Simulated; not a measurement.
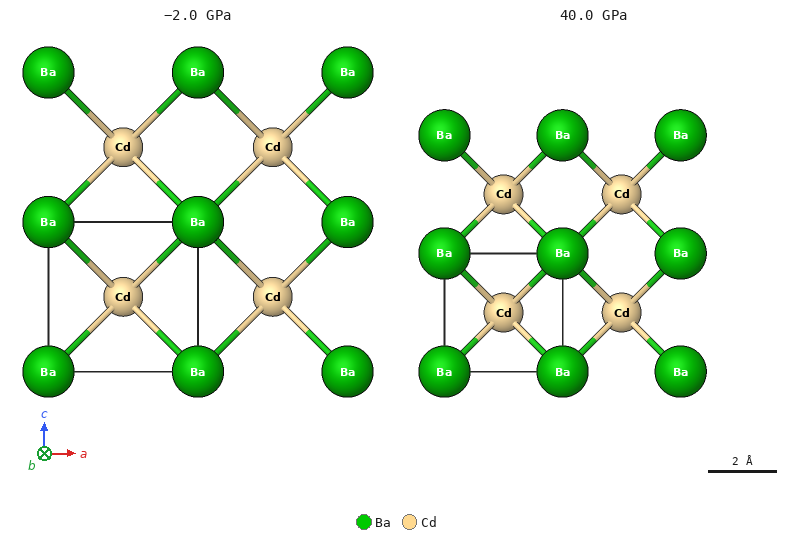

Solid BaCd (set up in Pm-3m), relaxed (cell and atoms) at several target pressures. The picture shows the first and the last member. A ball-and-stick model of the cell of the calculation, repeated 2 × 1 × 2 with one cell outlined, seen along the b axis.

Computed with an electronic-structure code: DFT PBE, scalar-relativistic, plane waves, PAW. Set-up: plane-wave cutoff 420 eV; k-point mesh 10 × 10 × 10 at −2.0 to 5.0, 12 × 12 × 12 at 10.0 to 40.0 GPa; occupations gaussian; smearing width 0.1 eV; no spin polarisation; cell and atoms relaxed; force threshold 0.008 eV/Å.

```
pressure (GPa)  volume (Å³/atom)  a (Å)
          −2.0            44.222  4.455
           0.0            38.776  4.264
           2.0            35.529  4.142
           5.0                 ?      ?
          10.0            29.345  3.886
          20.0            25.642  3.715
          40.0            21.797  3.519
```

One row is withheld. What does the calculation give there?

Murnaghan's form V = V₀(1 + B′P/B₀)^(−1/B′), with V₀ = 38.776 Å³ from the row at zero pressure, fits the other rows with B₀ = 19.5 GPa and B′ = 3.82 (largest miss 0.155 Å³). At 5.0 GPa it gives 38.776 × (1 + 3.82 × 5.0/19.5)^(−1/3.82) = 32.429 Å³ per atom. The calculation gives 32.559 Å³/atom (a = 4.023 Å). The estimate is 0.130 Å³/atom too low. From the first member to the last: Ba–Ba 4.455 → 3.519 Å, Ba–Cd 3.859 → 3.048 Å.

The whole series:

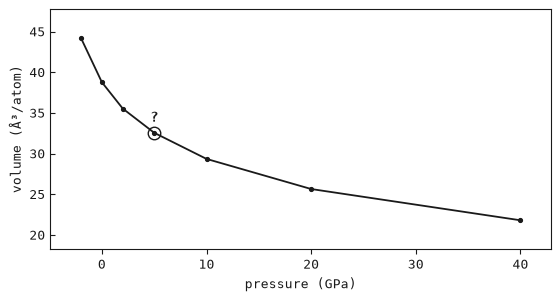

Run times: 7 of the runs behind this (inputs of 2 atoms) took 9.2 to 18 s of wall time each (median 14 s), on 1 to 2 threads of Arm Neoverse V1 (where recorded). For example: PBE cell relaxation, 11 s on 2 threads. Launch command of the longest: `dft run input.yaml --threads 1 --pin off --max-ram 1331MiB --backend cpu --events-out ev --progress --plain --runs-dir out`. Some hosts were shared with other jobs. The program was a development build.
